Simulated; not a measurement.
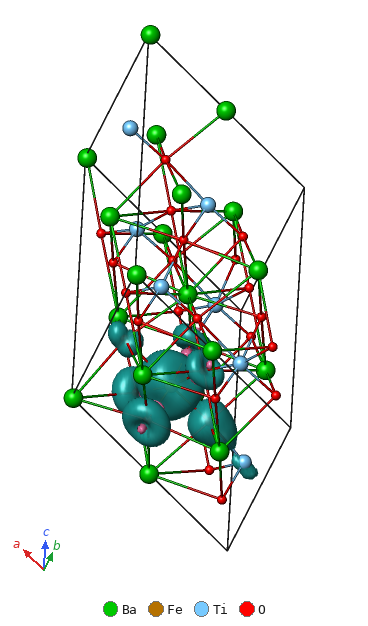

Figure 1: Ba8Ti7FeO24 (cell with a defect). Isosurfaces of the spin density at +0.02 (teal) and −0.02 e/Å³ (pink), seen at an oblique angle. Sticks mark near contacts.

Spin-polarised.

All numbers below come from DFT PBE, scalar-relativistic, plane waves, PAW.

Core electrons are frozen (PAW), and the valence fields are smoothed inside the atomic spheres.

```yaml
crystal:
  lattice:
    - [0.00000, 0.00000, 8.40444]
    - [0.00000, 7.97051, 4.20222]
    - [-7.97051, 0.00000, 4.20222]
  atoms:
    - { symbol: Ba, position: [0.74525, 0.49474, 0.00229] }
    - { symbol: Ba, position: [0.25156, 0.49627, 0.99817] }
    - { symbol: Ba, position: [0.50250, 0.99931, 0.99912] }
    - { symbol: Ba, position: [0.99007, 0.00227, 0.00194] }
    - { symbol: Ba, position: [0.49870, 0.49487, 0.49479] }
    - { symbol: Ba, position: [0.00009, 0.49743, 0.49724] }
    - { symbol: Ba, position: [0.74521, 0.00271, 0.49458] }
    - { symbol: Ba, position: [0.25128, 0.99850, 0.49597] }
    - { symbol: Fe, position: [0.48412, 0.24949, 0.24880] }
    - { symbol: Ti, position: [0.01257, 0.23912, 0.23852] }
    - { symbol: Ti, position: [0.24025, 0.74640, 0.24370] }
    - { symbol: Ti, position: [0.74610, 0.73756, 0.24475] }
    - { symbol: Ti, position: [0.24063, 0.24394, 0.74561] }
    - { symbol: Ti, position: [0.74608, 0.24501, 0.73761] }
    - { symbol: Ti, position: [0.49257, 0.74473, 0.74421] }
    - { symbol: Ti, position: [0.99225, 0.74426, 0.74395] }
    - { symbol: O, position: [0.24056, 0.25423, 0.25425] }
    - { symbol: O, position: [0.78213, 0.25299, 0.25291] }
    - { symbol: O, position: [0.01611, 0.75342, 0.25085] }
    - { symbol: O, position: [0.51967, 0.74878, 0.25117] }
    - { symbol: O, position: [0.01615, 0.25102, 0.75332] }
    - { symbol: O, position: [0.51960, 0.25137, 0.74889] }
    - { symbol: O, position: [0.27093, 0.75111, 0.75084] }
    - { symbol: O, position: [0.76907, 0.75185, 0.75165] }
    - { symbol: O, position: [0.37693, 0.49728, 0.25461] }
    - { symbol: O, position: [0.88024, 0.50840, 0.25095] }
    - { symbol: O, position: [0.13652, 0.99713, 0.25084] }
    - { symbol: O, position: [0.61529, 0.02107, 0.25494] }
    - { symbol: O, position: [0.13129, 0.50455, 0.75268] }
    - { symbol: O, position: [0.63250, 0.50326, 0.75408] }
    - { symbol: O, position: [0.38224, 0.00503, 0.75084] }
    - { symbol: O, position: [0.88024, 0.00596, 0.75581] }
    - { symbol: O, position: [0.37674, 0.25478, 0.49839] }
    - { symbol: O, position: [0.88024, 0.25110, 0.50840] }
    - { symbol: O, position: [0.13166, 0.75231, 0.50417] }
    - { symbol: O, position: [0.63242, 0.75466, 0.50283] }
    - { symbol: O, position: [0.13645, 0.25097, 0.99750] }
    - { symbol: O, position: [0.61630, 0.25495, 0.01992] }
    - { symbol: O, position: [0.38239, 0.75047, 0.00504] }
    - { symbol: O, position: [0.87989, 0.75625, 0.00619] }
```

Which atoms carry the moments, and with what signs?

Answer. The largest spin moments sit on Fe: +2.8 μB in one cell of 40 atoms, with smaller moments on other sites: O (up to +0.20 μB): a single local moment. The cell of the calculation (40 atoms) carries 4.0 μB of net spin moment.

Cost: the PBE relaxation behind this (40 atoms in its input) needed 8.1 min of wall time on 8 threads of Arm Neoverse V1, with a peak memory of 4.6 GiB. The command was `dft run input.yaml --threads 8 --pin off --max-ram 22528MiB --backend cpu --events-out ev --progress --plain --runs-dir out`. The host was shared with other jobs. The program was a development build.
